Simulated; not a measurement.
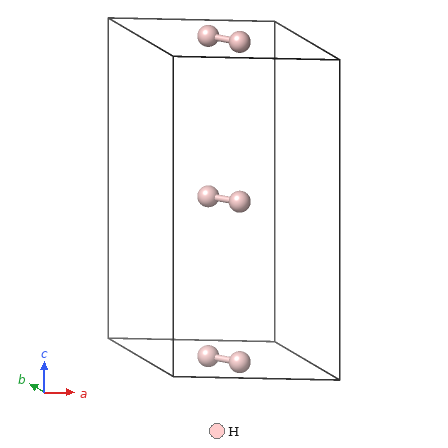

System: H, space group Cmcm (No. 63). The picture shows the cell.

Starting cell:
```xyz
4
Lattice="1.6485 -2.7317 0.0000 1.6485 2.7317 0.0000 0.0000 0.0000 6.3138" Properties=species:S:1:pos:R:3 pbc="T T T"
H     1.6485   -0.3705    6.3107
H     1.6485    0.3705    0.0031
H     1.6485    0.3705    3.1538
H     1.6485   -0.3705    3.1599
```

Calculation: biaxial strain in the xy plane and strain along z of a crystal, fractional coordinates fixed, by plane-wave density functional theory with PAW datasets, free energies less that of the undisturbed cell. Level: LDA, no spin polarisation.

- wave cutoff: 420 eV
- k mesh: 8×8×4
- occupations: Gaussian
- smearing width: 0.05 eV
- k shift: (0, 0, 0) (mesh steps)
- start: as given

Describe the result: the map of the energy change over strain zz and strain xx = yy. The grid: strain zz −0.05, −0.025, 0, 0.025, 0.05 ; strain xx = yy −0.05, −0.025, 0, 0.025, 0.05.

At the origin a neighbouring grid point lies 4.02 meV/atom lower, so the given structure isn't at the minimum of this landscape. The energy change is least, −4.49 meV/atom, at strain zz of −0.05 and strain xx = yy of 0.025, and largest, 28.76 meV/atom, at strain zz of 0.05 and strain xx = yy of −0.05.

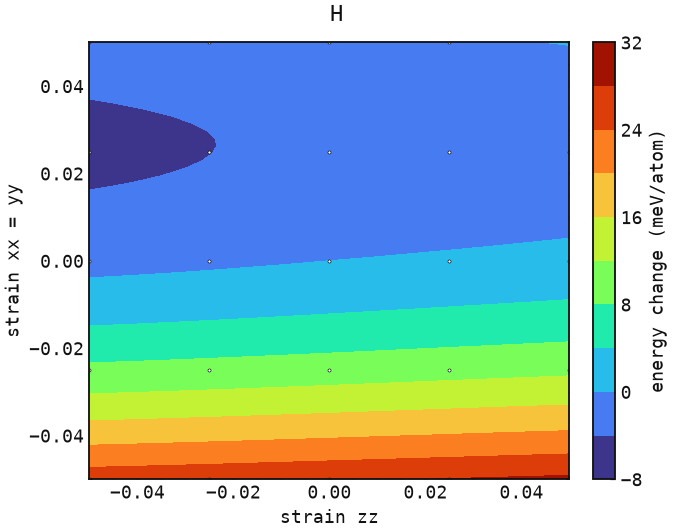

Note: reference crystal is not relaxed.

Run times: 25 of the runs behind this (LDA single point; inputs of 4 atoms) took 1.1 to 1.7 s of wall time each (median 1.2 s), on one thread (processor not recorded). Launch command: `dft run input.yaml --threads 1 --pin off --max-ram 1228MiB --backend cpu --events-out ev --progress --plain --runs-dir out`. The program was a development build.
